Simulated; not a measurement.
## TePd: an electron-density study

Space group P6_3/mmc; the calculation finds a residual pressure of about 4 GPa at this fixed cell.

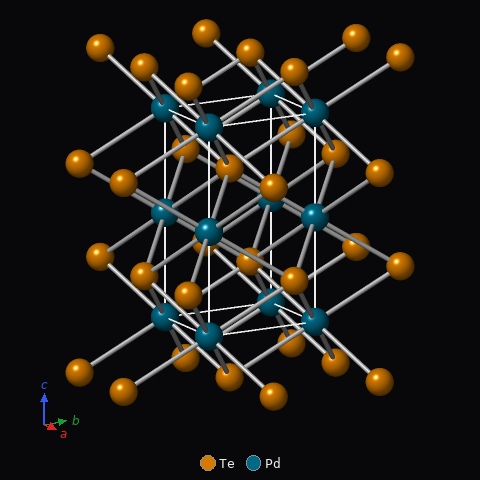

The conventional cell.

```
Te Pd
1.0
     4.15210    0.00000    0.00000
    -2.07605    3.59582    0.00000
     0.00000    0.00000    5.67190
Te Pd
2 2
Direct
  0.33333 0.66667 0.25000
  0.66667 0.33333 0.75000
  0.00000 0.00000 0.00000
  0.00000 0.00000 0.50000
```

All numbers below come from DFT PBE, scalar-relativistic, plane waves, PAW.

Core electrons are frozen (PAW), so the maps are meaningful between the atoms, not at the nuclei.

Part 1: Bonding charge

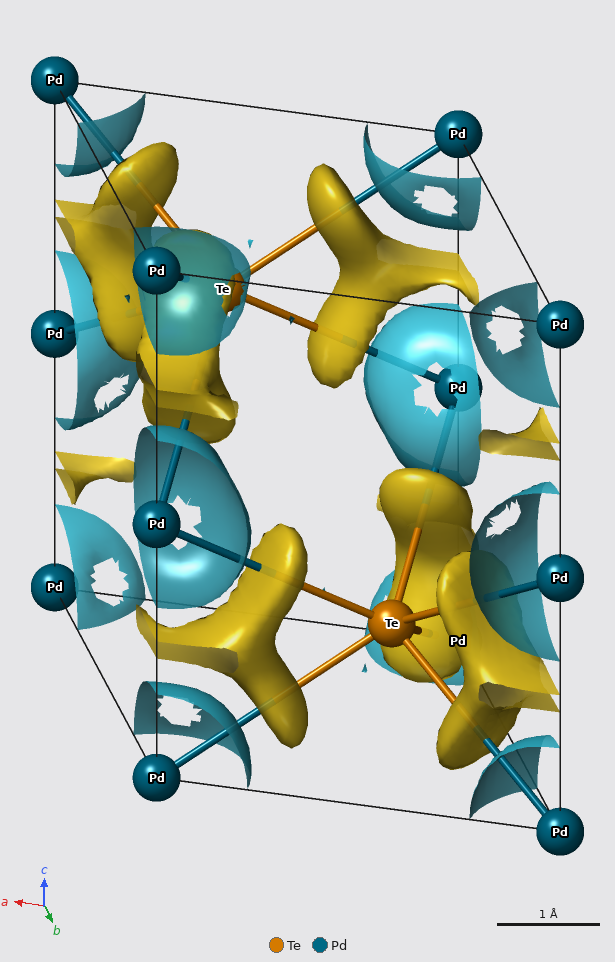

Bonding charge density, ρ(crystal) − Σ ρ(neutral atoms): yellow surfaces at +0.04 and cyan ones at −0.04 e/Å³, in the conventional cell seen at an oblique angle (the regions close to the nuclei are left out). Cores are masked to 0.9 Å (Te) and 0.9 Å (Pd).

> Where does charge go when the atoms form this crystal?

Pd–Te (2.79 Å): Δρ is +0.06 e/Å³ at the midpoint.
- Pd–Pd (2.84 Å): Δρ is +0.04 e/Å³ at the midpoint.
- Over the whole cell, outside the masked cores, the largest gain, 0.06 e/Å³, lies 1.4 Å from a palladium nucleus and 1.4 Å from a tellurium one, and the largest loss lies at the edge of the masked core of Pd.
- In all about 0.26 e an atom is rearranged against the free atoms.
- Bader charges: Te +0.19 and Pd −0.19 e.

Part 2: One group of states

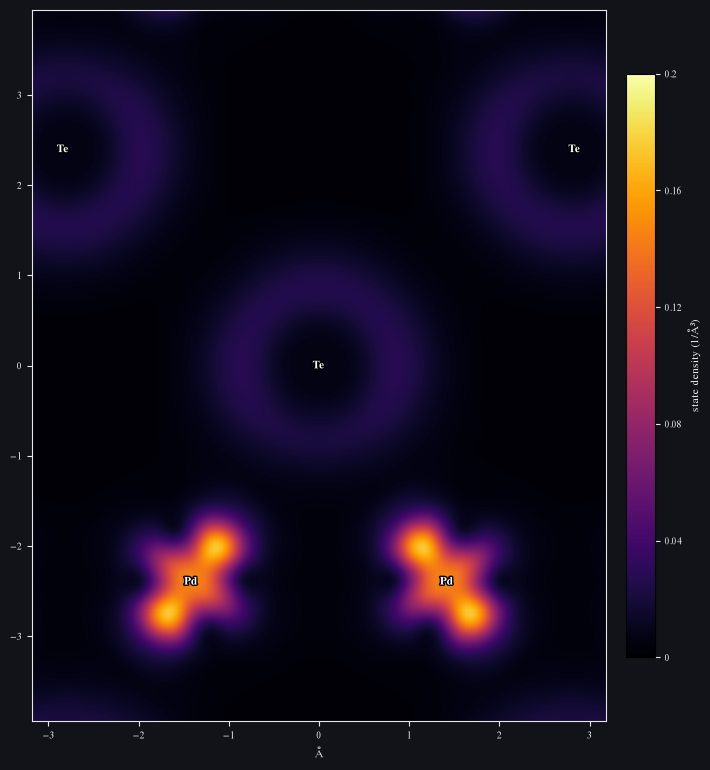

Density of the Kohn–Sham states from −0.25 to +0.25 eV about the Fermi level (the states at the Fermi level), scaled to one electron a cell: a map on the (110) plane of the conventional cell.

> Which atoms and orbitals make up these states?

Projected on a minimal set of atomic orbitals (Löwdin), they are Te 5p (60 %) and Pd 4d (35 %). In space (atomic cells sized by Bader volumes) the density divides as Te about 50 % and Pd about 50 %.

Part 3: Moving an atom

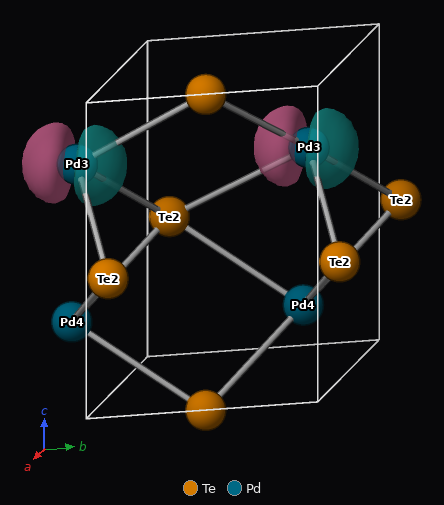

TePd: one atom of the 4-atom cell (and its periodic copies) was moved a little. Density after less density before, teal at +0.6 and pink at −0.6 e/Å³, seen slightly off an axis; cell a = 4.15 Å, b = 4.15 Å, c = 5.67 Å, α = 90.00°, β = 90.00°, γ = 120.00°. The lobes lie largely inside the PAW sphere, where the density is a smoothed one.

> Find the displaced atom and its direction.

Pd3 moved towards the teal lobe, to the right in the picture. In the run the shift was 0.10 Å along [1 2 0] in the axes of the cell drawn.

> What restoring force does the calculation give for this move?

The force on it changes by 0.34 eV/Å along the move, against it: a stiffness of about 3.4 eV/Å² for this sublattice shift.

Part 4: Change of volume

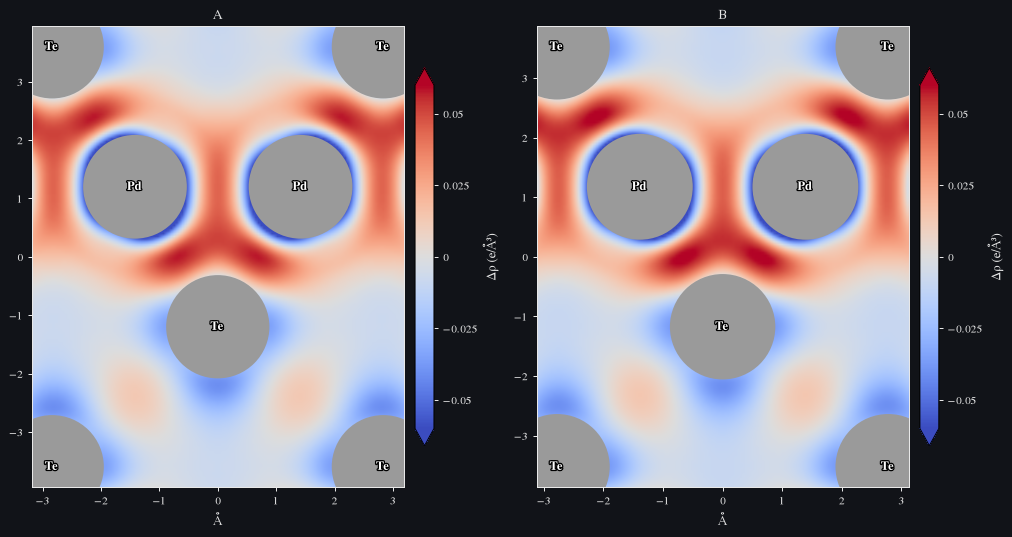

TePd: deformation density on the (110) plane of the conventional cell at two volumes, with the same fractional coordinates and one colour scale. Grey discs cover the cores. Panel B has 94 % of the volume of panel A.

> How do bonds, bonding charge and pressure respond to this change of volume?

From A to B, Pd–Te goes from 2.79 to 2.73 Å, and Δρ at its midpoint from +0.058 to +0.062 e/Å³.
- From A to B, Pd–Pd goes from 2.84 to 2.78 Å, and Δρ at its midpoint from +0.04 to +0.05 e/Å³.
- The pressure is 4 GPa in A and 13 GPa in B.
- Bader charges in A: Te +0.19 and Pd −0.19 e; in B: Te +0.23 and Pd −0.23 e.
- The rearranged charge is 0.26 e an atom in A and 0.26 e in B.

Part 5: Putting it together

The two pressures give a mean stiffness −ΔP/Δln V of about 140 GPa over this range, with the atoms held at their fractional positions.

Run times: 47 s (base cell), 18 s (state densities), 100 s (moved atom) and 46 s (scaled cell), on 1 thread of Arm Neoverse N1 (shared host).
